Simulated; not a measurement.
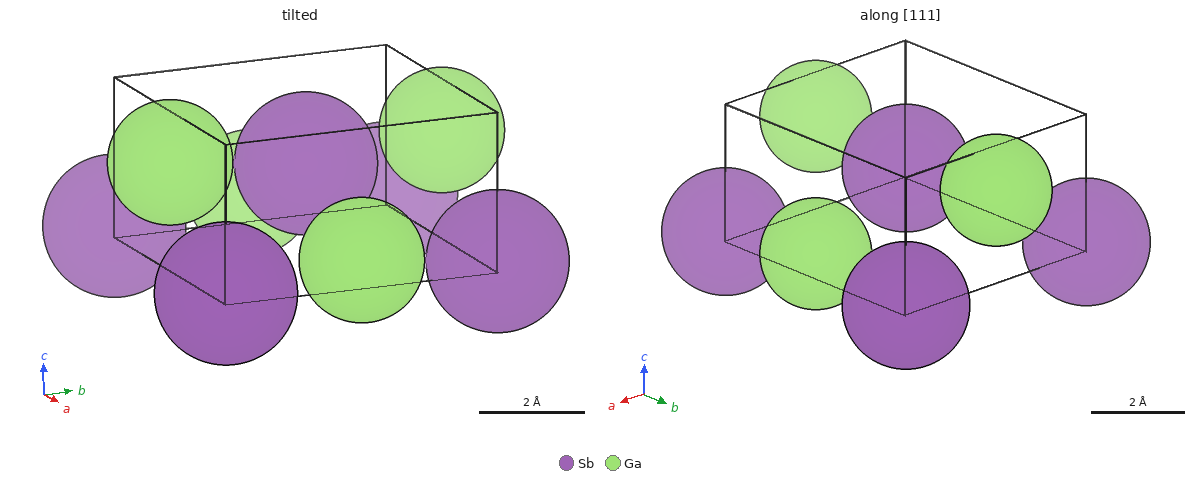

The crystal in a space-filling representation, seen slightly off an axis and along [111]. The wireframe shows the unit cell.

Give a description of the structure.

- The formula is GaSb.
- Within 0.01 Å the space group is Imm2 (No. 44), body-centred orthorhombic.
- Content of the cell: 2 Ga, 2 Sb (Z = 2).

The structure comes from a structure listed in the Materials Project. The geometry was optimised with DFT PBE, scalar-relativistic, plane waves, PAW.

A run of the PBE cell relaxation behind this (4 atoms in its input) took 6.2 min of wall time on 2 threads of Arm Neoverse V2, with a peak memory of 0.72 GiB. The host was shared, so the time is rough. The program was a development build.
